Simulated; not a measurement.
# RuN: from the listed structure to its properties

Aim: for RuN, find the equilibrium cell, compute bands, density of states and charges and repeat the electronic structure at other levels of theory.

Method: DFT PBE, scalar-relativistic, plane waves, PAW.

## (1) The system as given

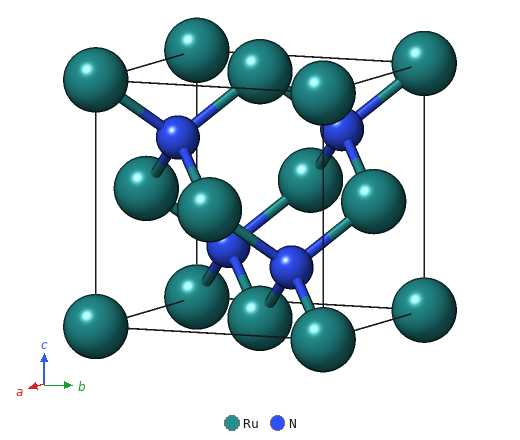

Start, viewed slightly off an axis; ruthenium teal, nitrogen blue. Atoms on the faces are drawn again on the opposite ones. The cell drawn here is the conventional one.

Structure file:

```cif
data_structure
_symmetry_space_group_name_H-M 'P 1'
_symmetry_Int_Tables_number 1
_cell_length_a 3.2274
_cell_length_b 3.2274
_cell_length_c 3.2274
_cell_angle_alpha 60.000
_cell_angle_beta 60.000
_cell_angle_gamma 60.000
_cell_volume 23.77
loop_
_atom_site_label
_atom_site_type_symbol
_atom_site_fract_x
_atom_site_fract_y
_atom_site_fract_z
_atom_site_occupancy
Ru1 Ru 0.00000 0.00000 0.00000 1
N1 N 0.75000 0.75000 0.75000 1
```

Source of the structure: the Materials Project (structure only).

## (2) Quick check of gap, pressure and forces

The input, input.yaml:

```yaml
crystal:
  lattice:
    - [0.0, 2.282137, 2.282137]
    - [2.282137, 0.0, 2.282137]
    - [2.282137, 2.282137, 0.0]
  atoms:
    - { symbol: Ru, position: [0.0, 0.0, 0.0], spin: 1.0 }
    - { symbol: "N", position: [0.75, 0.75, 0.75] }
basis:
  ecutwfc: 420
kpoints:
  mp_grid: { grid: [6, 6, 6] }
hamiltonian:
  xc: pbe
scf:
  occupations: { method: gaussian, width: 0.1 }
  lower_state_search: "off"
output:
  forces: true
  stress: true
  eigenvalues: true
  populations: true
magnetization:
  spin_polarized: true
```

Run with:

```bash
$ dft run input.yaml --threads 1 --pin off --max-ram 2560MiB --backend cpu --events-out ev --progress --plain --runs-dir out
```

The log of the run, shortened:

```text
Warning: RAYON_NUM_THREADS=1 ignored (pool sized by the plan → 1); use --threads N
[...]
Pseudopotentials: kind: paw
Pseudopotential: Ru, paw, valence charge 16, recommended cutoff 420 eV (normal), Ru.paw
Pseudopotential: N, paw, valence charge 5, recommended cutoff 420 eV (normal), N.paw
Functional definition: PBE
[...]
Crystal: 2 atoms, lattice volume = 23.771 Å³
Basis set: ecut = 420 eV, 459 PW (Γ), exchange–correlation on 48×48×48 points (8 copies of the dense FFT grid, shifted against one another)
Bands: 15, of which v1, the nominal top of the filled ones, is band 11 counted from 1 (10 counted from 0)
Symmetry: 24 space group operations
Space group: F-43m (ITA 216), of the structure as read, at distance tolerance 2.9e-5 Å
Magnetic group: BNS 216.74 (UNI 1576), of the structure as read, at distance tolerance 2.9e-5 Å
k-points: 16 of 216 (time reversal used)
[...]
WARN: the starting moments were not kept: the SCF closed with an absolute magnetisation of 3.3e-6 μB, where they sum to 1 μB in size (1 site). That is at most 0.1 of that sum. Measured as dr2_m measures the in/out step, that magnetisation stands 2.4e-12 eV from none, at or under the [...]
Free energy (F): -6262.187305 eV
[...]
E sigma→0 (E₀):  -6262.184937 eV
Entropy (-TS):   -0.004735 eV (-2.368 meV/atom)
Fermi energy:    16.153170 eV
[...]
--- Forces (eV/Å), atoms counted from 1 ---
  atom   1  Ru    -0.00000000    -0.00000000    -0.00000000
  atom   2  N     -0.00000000    -0.00000000    -0.00000000
[...]
--- Stress (GPa, compression-positive) ---
       -3.312075       0.000000       0.000000
        0.000000      -3.312075      -0.000000
        0.000000      -0.000000      -3.312075
  P = ⅓ Tr σ = -3.3121 GPa (-33.121 kbar)
--- Band table (eV; the first three rows and the last of 32) ---
  k-point 0 ↑: bands = ["-56.9950", "-26.9546", "-26.9546", "-26.9546", "-0.5257", "9.2626", "9.2626", "9.2626", "14.5628", "14.5628", "17.4620", "20.5258", "20.5258", "20.5258", "30.8892"]
[...]
--- Löwdin populations: 2 sites ---
  site symbol       q [e]    m [muB]
     0     Ru     15.3643    -0.0000
     1      N      5.5327    -0.0000
  spilling = 0.004903 (of n_electrons = 21.000000)
```

Wall time 3.1 s (1 thread of Arm Neoverse V1, shared host); peak memory 0.26 GiB.

By site:

```tsv
atom	Löwdin electrons
Ru1	15.36
N2	5.53
```

Read-out: pressure -3.3 GPa, largest force 0.00 eV/Å, gap on this mesh none (metal). The gap decides the next run's mesh: 16×16×16 points.

## (3) Full relaxation

The input, input.yaml:

```yaml
crystal:
  lattice:
    - [0.0, 2.282137, 2.282137]
    - [2.282137, 0.0, 2.282137]
    - [2.282137, 2.282137, 0.0]
  atoms:
    - { symbol: Ru, position: [0.0, 0.0, 0.0] }
    - { symbol: "N", position: [0.75, 0.75, 0.75] }
basis:
  ecutwfc: 420
kpoints:
  mp_grid: { grid: [16, 16, 16] }
hamiltonian:
  xc: pbe
scf:
  occupations: { method: gaussian, width: 0.1 }
output:
  forces: true
  stress: true
  eigenvalues: true
  write_density: true
  write_potential: true
  elf: true
  volumetric_format: npy
relax:
  adjacent_minimum: "off"
  f_tol: 0.005
  max_steps: 80
  cell: { stress_tol: 0.05 }
```

Run with:

```bash
$ dft run input.yaml --threads 1 --pin off --max-ram 2560MiB --backend cpu --events-out ev --progress --plain --runs-dir out
```

The log of the run:

```text
Warning: RAYON_NUM_THREADS=1 ignored (pool sized by the plan → 1); use --threads N
Engine: dft, aarch64-unknown-linux-gnu
[... 4 set-up lines as earlier in the session ...]
  parameter kappa = 0.804
  parameter beta = 0.06672455060314922
  exchange = pbe_x(kappa = kappa, mu = beta*pi^2/3)
  correlation = pbe_c(beta = beta)
Crystal: 2 atoms, lattice volume = 23.771 Å³
Basis set: ecut = 420 eV, 459 PW (Γ), exchange–correlation on 48×48×48 points (8 copies of the dense FFT grid, shifted against one another)
Bands: 15, of which v1, the nominal top of the filled ones, is band 11 counted from 1 (10 counted from 0)
[... 2 set-up lines as earlier in the session ...]
k-points: 145 of 4096 (time reversal used)
Non-local potential: Ru, projectors of the file, l = 0: 3, l = 1: 2, l = 2: 2, l = 3: 1
Non-local potential: N, projectors of the file, l = 0: 2, l = 1: 2, l = 2: 1
PAW form: soft (Blöchl's): semilocal exchange-correlation on the pseudo side does not see the compensation charge
PAW one-centre angular grid: Ru, 590 points (default); XC on 64 Gauss nodes
PAW one-centre angular grid: N, 110 points (default); XC on 64 Gauss nodes
Initial density: superposition of atomic densities (neutral atoms: chi_scale 0, normalization atom), corrected by the library's trained network
Initial wavefunctions: pseudopotential atomic-orbital guess
Functional: x = pbe(κ = 0.804, μ = 0.2195149727645171), c = pbe(β = 0.06672455060314922)
SCF iter   1: F=—  HF=-6262.169288 eV  |F-HF|=—  |Δ(HF+E_count)|=         —  Δρ=7.87e-3  dr2=1.24e-2  ethr=1.77e-3  ⟨swp⟩=5.0  Hψ=11986  notcnv=0
preconditioner: auto → none  [metal: Δε(μ)=0.021 eV  Ē_g=11.023 eV  σ=0.100 eV  W_gap=0.12  n_scr=8 (ndim 8)  ℏωp=27.5 eV  f_vac=0.008  D(μ)=1.28/eV (n_scr^D=14)  sad-step TF]
SCF iter   2: F=—  HF=-6262.169174 eV  |F-HF|=—  |Δ(HF+E_count)|=   1.14e-4  Δρ=5.12e-3  dr2=5.87e-3  ethr=5.91e-5  ⟨swp⟩=2.0  Hψ=3526  notcnv=0  defer=1
SCF iter   3: F=—  HF=-6262.169066 eV  |F-HF|=—  |Δ(HF+E_count)|=   1.07e-4  Δρ=6.90e-4  dr2=5.72e-5  ethr=2.80e-5  ⟨swp⟩=2.0  Hψ=3278  notcnv=0  defer=1
SCF iter   4: F=—  HF=-6262.169080 eV  |F-HF|=—  |Δ(HF+E_count)|=   1.38e-5  Δρ=2.10e-4  dr2=8.90e-6  ethr=2.73e-7  ⟨swp⟩=2.0  Hψ=3637  notcnv=0  defer=1
iter 5 did not close the SCF: its close was put off for the readings that it lacked (scf_convergence_deferred on its scf_iter line)
SCF iter   5: F=-6262.169080 eV  HF=-6262.169080 eV  |F-HF|=8.51e-8  |Δ(HF+E_count)|=   6.00e-8  Δρ=2.64e-5  dr2=5.92e-8  ethr=4.24e-8  ⟨swp⟩=3.0  Hψ=3621  notcnv=0  defer=1
SCF iter   6: F=-6262.169080 eV  HF=-6262.169080 eV  |F-HF|=1.12e-9  |Δ(HF+E_count)|=   9.80e-8  Δρ=3.88e-6  dr2=1.15e-9  ethr=2.82e-10  ⟨swp⟩=6.6  Hψ=12810  notcnv=0
SCF 1 converged in 6 iterations: F = -6262.169080 eV  dr2 = 1.15e-9
relax step   1: F+E_penalty+E_count = -6262.16908014 eV  Δ(F+E_penalty+E_count) = +0.000e0 eV  max|allowed force component| = 4.178e-17 eV/Å  Δτ_max = 0.0000 Å  P = -2.907 GPa  Ω = 23.771 Å³  (6 SCF iters, dr2 threshold 1.00e-7 eV, accepted)
Crystal: 2 atoms, lattice volume = 23.529 Å³
Initial density: handed on by an earlier stage of this run
Initial wavefunctions: those handed on with the density
iter 1 solved again at ethr=7.61e-6 eV; its pass at ethr=3.10e-3 eV (dr2=1.60e-3 eV) is discarded
SCF iter   1: F=—  HF=-6262.172445 eV  |F-HF|=—  |Δ(HF+E_count)|=         —  Δρ=2.47e-3  dr2=1.57e-3  ethr=7.61e-6  ⟨swp⟩=2.0  Hψ=11597  notcnv=0
preconditioner: auto → none  [metal: Δε(μ)=0.025 eV  Ē_g=11.094 eV  σ=0.100 eV  W_gap=0.14  n_scr=8 (ndim 8)  ℏωp=27.6 eV  f_vac=0.000  D(μ)=1.30/eV (n_scr^D=14)]
SCF iter   2: F=—  HF=-6262.172200 eV  |F-HF|=—  |Δ(HF+E_count)|=   2.46e-4  Δρ=1.01e-3  dr2=2.84e-4  ethr=7.48e-6  ⟨swp⟩=1.0  Hψ=2175  notcnv=0
SCF iter   3: F=—  HF=-6262.172151 eV  |F-HF|=—  |Δ(HF+E_count)|=   4.87e-5  Δρ=1.07e-4  dr2=1.08e-6  ethr=1.35e-6  ⟨swp⟩=1.6  Hψ=2550  notcnv=0
SCF iter   4: F=—  HF=-6262.172161 eV  |F-HF|=—  |Δ(HF+E_count)|=   1.01e-5  Δρ=2.74e-5  dr2=1.19e-7  ethr=5.16e-9  ⟨swp⟩=2.0  Hψ=3571  notcnv=0
iter 5 did not close the SCF: its close was put off for the readings that it lacked (scf_convergence_deferred on its scf_iter line)
SCF iter   5: F=-6262.172161 eV  HF=-6262.172161 eV  |F-HF|=6.30e-10  |Δ(HF+E_count)|=   9.82e-9  Δρ=2.81e-6  dr2=5.61e-10  ethr=5.67e-10  ⟨swp⟩=2.6  Hψ=3624  notcnv=0
SCF iter   6: F=-6262.172161 eV  HF=-6262.172161 eV  |F-HF|=9.09e-12  |Δ(HF+E_count)|=  7.44e-10  Δρ=3.73e-7  dr2=1.62e-11  ethr=2.67e-12  ⟨swp⟩=4.1  Hψ=10475  notcnv=0
SCF 2 converged in 6 iterations: F = -6262.172161 eV  dr2 = 1.62e-11
relax step   2: F+E_penalty+E_count = -6262.17216095 eV  Δ(F+E_penalty+E_count) = -3.081e-3 eV  max|allowed force component| = 5.782e-17 eV/Å  Δτ_max = 0.0000 Å  P = -0.260 GPa  Ω = 23.529 Å³  energy of the carried Pulay correction = +6.678e-4 eV  (6 SCF iters, dr2 threshold 2.00e-7 eV, accepted)
Crystal: 2 atoms, lattice volume = 23.506 Å³
iter 1 solved again at ethr=7.30e-8 eV; its pass at ethr=3.10e-3 eV (dr2=1.53e-5 eV) is discarded
SCF iter   1: F=—  HF=-6262.172239 eV  |F-HF|=—  |Δ(HF+E_count)|=         —  Δρ=2.44e-4  dr2=1.52e-5  ethr=7.30e-8  ⟨swp⟩=2.1  Hψ=11063  notcnv=0
preconditioner: auto → none  [metal: Δε(μ)=0.025 eV  Ē_g=11.099 eV  σ=0.100 eV  W_gap=0.14  n_scr=8 (ndim 8)  ℏωp=27.6 eV  f_vac=0.001  D(μ)=1.29/eV (n_scr^D=14)]
SCF iter   2: F=—  HF=-6262.172245 eV  |F-HF|=—  |Δ(HF+E_count)|=   6.24e-6  Δρ=9.90e-5  dr2=2.74e-6  ethr=7.26e-8  ⟨swp⟩=1.0  Hψ=2175  notcnv=0
iter 3 did not close the SCF: its close was put off for the readings that it lacked (scf_convergence_deferred on its scf_iter line)
SCF iter   3: F=-6262.172245 eV  HF=-6262.172245 eV  |F-HF|=1.38e-9  |Δ(HF+E_count)|=   4.69e-7  Δρ=1.05e-5  dr2=1.11e-8  ethr=1.30e-8  ⟨swp⟩=1.5  Hψ=2514  notcnv=0
iter 4 did not close the SCF: its close was put off for the readings that it lacked (scf_convergence_deferred on its scf_iter line)
SCF iter   4: F=-6262.172245 eV  HF=-6262.172245 eV  |F-HF|=4.46e-10  |Δ(HF+E_count)|=   2.81e-9  Δρ=2.71e-6  dr2=1.19e-9  ethr=5.28e-11  ⟨swp⟩=2.3  Hψ=3573  notcnv=0
iter 5 did not close the SCF: its close was put off for the readings that it lacked (scf_convergence_deferred on its scf_iter line)
SCF iter   5: F=-6262.172245 eV  HF=-6262.172245 eV  |F-HF|=5.46e-12  |Δ(HF+E_count)|=  9.09e-11  Δρ=2.68e-7  dr2=4.21e-12  ethr=5.65e-12  ⟨swp⟩=2.4  Hψ=3630  notcnv=0
SCF iter   6: F=-6262.172245 eV  HF=-6262.172245 eV  |F-HF|=3.64e-12  |Δ(HF+E_count)|=  9.09e-12  Δρ=3.80e-8  dr2=1.47e-13  ethr=1.00e-12  ⟨swp⟩=4.0  Hψ=8645  notcnv=0
SCF 3 converged in 6 iterations: F = -6262.172245 eV  dr2 = 1.47e-13
relax step   3: F+E_penalty+E_count = -6262.17224485 eV  Δ(F+E_penalty+E_count) = -8.391e-5 eV  max|allowed force component| = 5.320e-17 eV/Å  Δτ_max = 0.0000 Å  P = +0.005 GPa  Ω = 23.506 Å³  energy of the carried Pulay correction = +7.330e-4 eV  (6 SCF iters, dr2 threshold 1.69e-7 eV, accepted)
Initial wavefunctions: pseudopotential atomic-orbital guess (no wavefunctions were taken with the density)
iter 1 solved again at ethr=3.30e-8 eV; its pass at ethr=3.10e-3 eV (dr2=6.93e-6 eV) is discarded
SCF iter   1: F=—  HF=-6262.171519 eV  |F-HF|=—  |Δ(HF+E_count)|=         —  Δρ=6.40e-5  dr2=1.70e-7  ethr=3.30e-8  ⟨swp⟩=3.0  Hψ=17233  notcnv=0
SCF iter   2: F=—  HF=-6262.171528 eV  |F-HF|=—  |Δ(HF+E_count)|=   9.61e-6  Δρ=2.99e-5  dr2=2.58e-8  ethr=8.08e-10  ⟨swp⟩=2.0  Hψ=2919  notcnv=0
SCF iter   3: F=—  HF=-6262.171528 eV  |F-HF|=—  |Δ(HF+E_count)|=   7.06e-8  Δρ=3.51e-6  dr2=4.18e-10  ethr=1.23e-10  ⟨swp⟩=2.1  Hψ=3092  notcnv=0
SCF iter   4: F=—  HF=-6262.171528 eV  |F-HF|=—  |Δ(HF+E_count)|=   1.26e-9  Δρ=3.78e-7  dr2=2.29e-11  ethr=1.99e-12  ⟨swp⟩=2.0  Hψ=3578  notcnv=0
iter 5 did not close the SCF: its close was put off for the readings that it lacked (scf_convergence_deferred on its scf_iter line)
SCF iter   5: F=-6262.171528 eV  HF=-6262.171528 eV  |F-HF|=9.09e-13  |Δ(HF+E_count)|=  4.55e-12  Δρ=1.05e-7  dr2=5.98e-13  ethr=1.00e-12  ⟨swp⟩=1.0  Hψ=2175  notcnv=0
iter 6 did not close the SCF: its close was put off for the readings that it lacked (scf_convergence_deferred on its scf_iter line)
SCF iter   6: F=-6262.171528 eV  HF=-6262.171528 eV  |F-HF|=1.82e-12  |Δ(HF+E_count)|=  9.09e-13  Δρ=8.82e-9  dr2=8.30e-15  ethr=1.00e-12  ⟨swp⟩=1.0  Hψ=2175  notcnv=0
iter 7 did not close the SCF: its close was put off for the readings that it lacked (scf_convergence_deferred on its scf_iter line)
SCF iter   7: F=-6262.171528 eV  HF=-6262.171528 eV  |F-HF|=9.09e-13  |Δ(HF+E_count)|=    0.00e0  Δρ=3.09e-9  dr2=7.31e-16  ethr=1.00e-12  ⟨swp⟩=1.0  Hψ=2175  notcnv=0
iter 8 did not close the SCF: its close was put off for the readings that it lacked (scf_convergence_deferred on its scf_iter line)
SCF iter   8: F=-6262.171528 eV  HF=-6262.171528 eV  |F-HF|=1.82e-12  |Δ(HF+E_count)|=  1.82e-12  Δρ=7.07e-10  dr2=6.75e-17  ethr=1.00e-12  ⟨swp⟩=1.0  Hψ=2175  notcnv=0
SCF iter   9: F=-6262.171528 eV  HF=-6262.171528 eV  |F-HF|=9.09e-13  |Δ(HF+E_count)|=  2.73e-12  Δρ=9.12e-11  dr2=1.56e-18  ethr=1.00e-12  ⟨swp⟩=2.0  Hψ=5184  notcnv=0
SCF 4 converged in 9 iterations: F = -6262.171528 eV  dr2 = 1.56e-18
relax step   4: F+E_penalty+E_count = -6262.17152843 eV  Δ(F+E_penalty+E_count) = +7.164e-4 eV  max|allowed force component| = 3.701e-17 eV/Å  Δτ_max = 0.0000 Å  P = -0.035 GPa  Ω = 23.506 Å³  stress off target by 3.49e-2 GPa  SCF on the basis re-selected at this cell (its energy is not comparable with the rows above)  (9 SCF iters)
basis re-selected at this cell: Δ(F+E_penalty+E_count) = +7.164e-4 eV, ΔP = -0.040 GPa vs the last step (what re-selecting the basis moved, of the pressure what is left beyond the Pulay correction that the steps carried, after the strain that the cell walked since its last selection, with what the two solves' SCF thresholds leave and, on support functions, any second-order correction that the steps lacked; it is no measure of the basis error at this ecutwfc). This SCF's stress stands 3.49e-2 GPa from its target on what of the cell is left free (relax.cell.stress_tol is 5.00e-2 GPa) and its largest allowed force component is 3.70e-17 eV/Å (relax.f_tol is 5.00e-3 eV/Å): within both
SCF converged after 9 iterations
Free energy (F): -6262.171528 eV
Harris-Foulkes:  -6262.171528 eV  (|F-HF|=9.09e-13)
Internal energy: -6262.165076 eV  (E = F + TS)
E sigma→0 (E₀):  -6262.168302 eV
Entropy (-TS):   -0.006452 eV (-3.226 meV/atom)
Fermi energy:    16.424458 eV
--- Per-component energies (eV) ---
  E_band       = -137.444542
  E_kinetic    = 643.342559
  E_local      = -1815.087963  (includes V_loc(G=0)·N_el)
  E_nonlocal   = 391.088089
  E_hartree    = 598.985888
  E_xc         = -249.027022
  E_vxc        = -313.474614  (∫ρ·V_xc dr)
  E_paw        = -3588.399613  (= ΣΔE_a)
  E_vpaw       = -241.284287  (= ΣTr[D̂ρ^β])
  E_aug_tail   = -0.000101  (compensation charges beyond the density's cutoff)
  E_ewald      = -2243.066913
  E_smearing   = -0.006452  (= −TS)
  E_closure    = 0.000000  (closes the sum)
  Σ components = -6262.171528   (vs F -6262.171528, Δ=0.00e0)
--- Forces (eV/Å), atoms counted from 1 ---
  atom   1  Ru    -0.00000000    -0.00000000     0.00000000
  atom   2  N     -0.00000000    -0.00000000     0.00000000
  max |Σ_I F_I| component: 9.25e-17 eV/Å
--- Stress (GPa, compression-positive) ---
       -0.034869       0.000000       0.000000
        0.000000      -0.034869      -0.000000
        0.000000      -0.000000      -0.034869
  P = ⅓ Tr σ = -0.0349 GPa (-0.349 kbar)
--- Band table (eV; the first three rows and the last of 145) ---
  k-point 0: bands = ["-56.7554", "-26.7160", "-26.7160", "-26.7160", "-0.3636", "9.4205", "9.4205", "9.4205", "14.7939", "14.7939", "17.7152", "20.8319", "20.8319", "20.8319", "31.2121"]
  k-point 1: bands = ["-56.7546", "-26.7245", "-26.7172", "-26.7172", "-0.3236", "9.3848", "9.4526", "9.4526", "14.7700", "14.7700", "17.8866", "20.7077", "20.8197", "20.8197", "30.5786"]
  k-point 2: bands = ["-56.7525", "-26.7486", "-26.7208", "-26.7208", "-0.2107", "9.3071", "9.5425", "9.5425", "14.7159", "14.7159", "18.3258", "20.3963", "20.7638", "20.7638", "29.2666"]
  k-point 144: bands = ["-56.7295", "-26.8853", "-26.8423", "-26.7973", "0.8774", "9.4999", "10.8773", "11.6485", "13.6909", "14.6428", "16.1118", "17.3329", "18.9200", "26.4634", "27.8647"]
--- Relaxed structure (3 steps of the walk, 3 accepted, 1 SCFs on fresh bases) ---
  F+E_penalty+E_count = -6262.17152843 eV   max|allowed force component| = 3.701e-17 eV/Å   (the final SCF, on the basis selected at the relaxed cell)
  cell:  # Å, volume = 23.5056 Å³
    - [-9.681206862501621e-34, 2.273599599118554, 2.273599599118554]
    - [2.273599599118554, -1.853441576965771e-33, 2.273599599118554]
    - [2.273599599118554, 2.273599599118554, -3.840636669795051e-33]
  atoms:
    - { symbol: Ru, position: [-3.593232391980094e-34, 3.1229255223264303e-34, 6.160140914201959e-34] }
    - { symbol: N, position: [0.7499999999999999, 0.7499999999999999, 0.7499999999999999] }
```

Run time: 23 s. Hardware: 1 thread of Arm Neoverse V1, shared host; peak memory 0.36 GiB.

The steps of the relaxation:

```
step  energy from step 1 (eV/cell)  largest force component (eV/Å)  pressure (GPa)  volume (Å³)
   1                        0.0000                          0.0000           -2.91        23.77
   2                       -0.0031                          0.0000           -0.26        23.53
   3                       -0.0032                          0.0000            0.01        23.51
   4                       -0.0024                          0.0000           -0.03        23.51
```

Step 1 is the start. Step 4 repeats the geometry before it on a plane-wave basis chosen anew for that cell, so its energy need not be comparable with the rows above.

Lengths and angles in the start's conventional setting:

|  | before | after | change |
| --- | --- | --- | --- |
| a (Å) | 4.564 | 4.547 | -0.4 % |
| b (Å) | 4.564 | 4.547 | -0.4 % |
| c (Å) | 4.564 | 4.547 | -0.4 % |
| volume (Å³/atom) | 11.89 | 11.75 | -1.1 % |
| shortest distance (Å) | 1.976 | 1.969 | -0.4 % |
| space group (0.01 Å) | F-43m | F-43m | same |

Forces and stress were held to the start's 24 operations: a distortion of lower symmetry was not tested.

Axes a, b and c in the maps are those of this run's conventional cell (a, b, c = 4.547, 4.547, 4.547 Å).

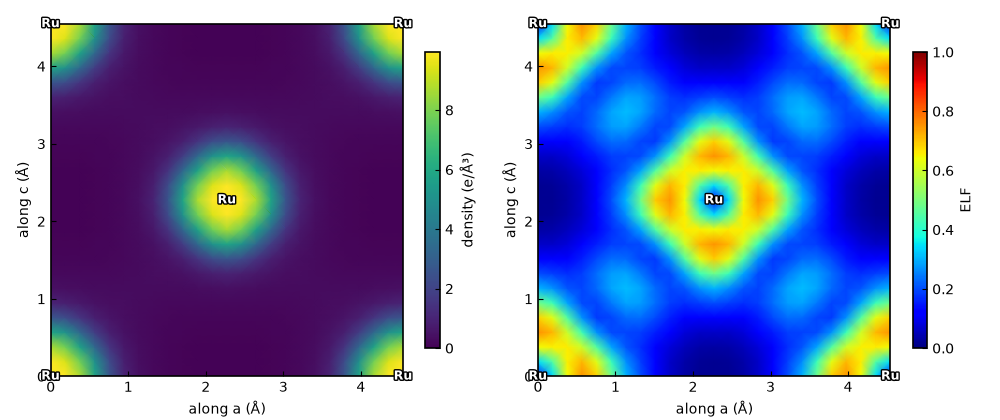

Density (left) and ELF (right) in a lattice plane of the grid's cell (edges 4.55 and 4.55 Å, at 0.000 of the third edge), which holds Ru. Only atoms in the plane are labelled. Both are smooth fields of the valence electrons: close to the nuclei they are not physical.

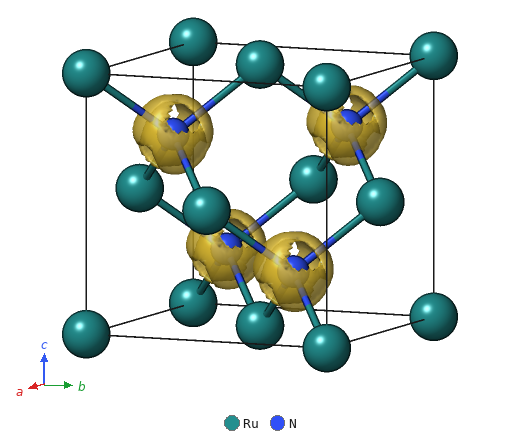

Surface of ELF = 0.77, drawn in one cell.

The highest ELF values outside the cores: 0.83 in the shell around N, 0.6 Å from N.

[end of part 1 of 4]
